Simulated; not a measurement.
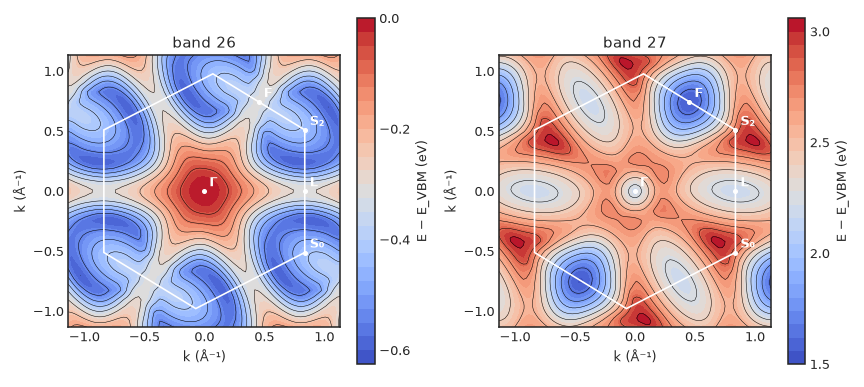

Two bands of Ca2AsI in space group R-3m over the plane through Γ, L and F: the highest mostly filled and the lowest mostly empty one.

The calculation used DFT PBE, scalar-relativistic, plane waves, PAW; levels and slopes on a dense k mesh at the converged density. No spin polarisation. k mesh for the levels: 18×18×18. Cell and positions as given, without relaxation.

Question: Give both levels and their distance at the named points.

Answer:
```
point  lower band (eV)  upper band (eV)  distance (eV)
    Γ             0.00             2.19           2.19
    L            −0.30             2.20           2.50
    F            −0.30             1.55           1.85
```

Question: Where are the band edges of the whole zone?

Answer: The valence band has one maximum at Γ, two bands meeting there, with masses of 0.24 and 2.21 mₑ along x, 0.24 and 2.21 mₑ along y and 1.64 mₑ along z; the conduction band has three equivalent minima at F, principal masses 0.32, 0.35 and 1.53 mₑ. The gap is indirect, 1.55 eV at this level of theory (semilocal functionals give gaps that are too small, and can reorder valleys that lie close).

Spin-orbit coupling, left out here, can change the gap, its kind, the place of the band edges and the masses, since the compound holds I.

Cost: the run behind this (4 atoms in its input) took 2.8 min on one thread of Intel Xeon Platinum 8259CL (Skylake/Cascade Lake), with a peak memory of 1.3 GiB. Command: `dft run input.yaml --threads 1 --pin off --max-ram 3072MiB --backend cpu --events-out ev --progress --plain --runs-dir out`. The host was shared, so the time is rough. The program was a development build.
